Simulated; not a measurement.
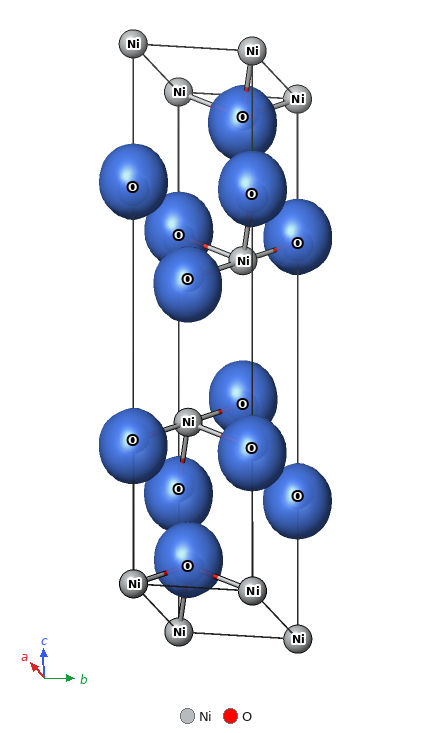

Figure 1: NiO$_{2}$. Isosurface of the ELF at 0.7 (blue), seen at an oblique angle. Only the valence region is drawn (cores and ρ < 0.01 e/Å³ removed). Sticks mark near contacts.

Space group R-3m; computed without spin polarisation.

Theory: DFT r2SCAN, scalar-relativistic, plane waves, PAW.

Core electrons are frozen (PAW), and the valence fields are smoothed inside the atomic spheres.

The calculation's input:

```
crystal:
  lattice:
    - [2.4377, -1.40705, 0.0]
    - [2.4377, 1.40705, 0.0]
    - [-1.60732, 0.0, 4.52531]
  atoms:
    - { symbol: Ni, position: [0.0, 0.0, 0.0] }
    - { symbol: O, position: [0.738, 0.738, 0.231] }
    - { symbol: O, position: [0.262, 0.262, 0.769] }
basis:
  ecutwfc: 500
kpoints:
  mp_grid: { grid: [12, 12, 6] }
hamiltonian:
  xc: r2scan
scf:
  occupations: { method: gaussian, width: 0.02 }
output:
  forces: true
  stress: true
  eigenvalues: true
  write_density: true
  write_potential: true
  elf: true
  volumetric_format: npy
relax:
  adjacent_minimum: "off"
  f_tol: 0.01
  max_steps: 60
  cell: { stress_tol: 0.05 }
```

Launched as:

```sh
dft run input.yaml --threads 1 --pin off --max-ram 2560MiB --backend cpu --events-out ev --progress --plain --runs-dir out
```

Below, planes, directions and counts refer to the conventional cell (a = 2.78 Å, b = 2.78 Å, c = 13.84 Å, α = 90.08°, β = 89.92°, γ = 120.00°).

The fields are those of the run's last geometry, not of the input's.

Q: Describe the localisation domains.

A: The surface consists of six regions wrapped around O (the valence shell of each), counted in one cell of 9 atoms. Any copies at cell faces, edges or corners count once. Along the contacts the grid gives the following. Ni–O (1.86 Å): the ELF peaks at about 0.85 in the valence shell of O, 0.6 Å from its nucleus, and is about 0.30 at the midpoint.

Q: Does the calculation give a band gap?

A: It is gapped, with a Kohn–Sham gap of 1.5 eV at the computed k-points, an upper bound to the gap of this method.

The r2SCAN cell relaxation behind this (3 atoms in its input) needed 2.3 min on one thread of Intel Xeon at 2.7 GHz, with a peak memory of 0.57 GiB. The host was shared with other jobs. The program was a development build.
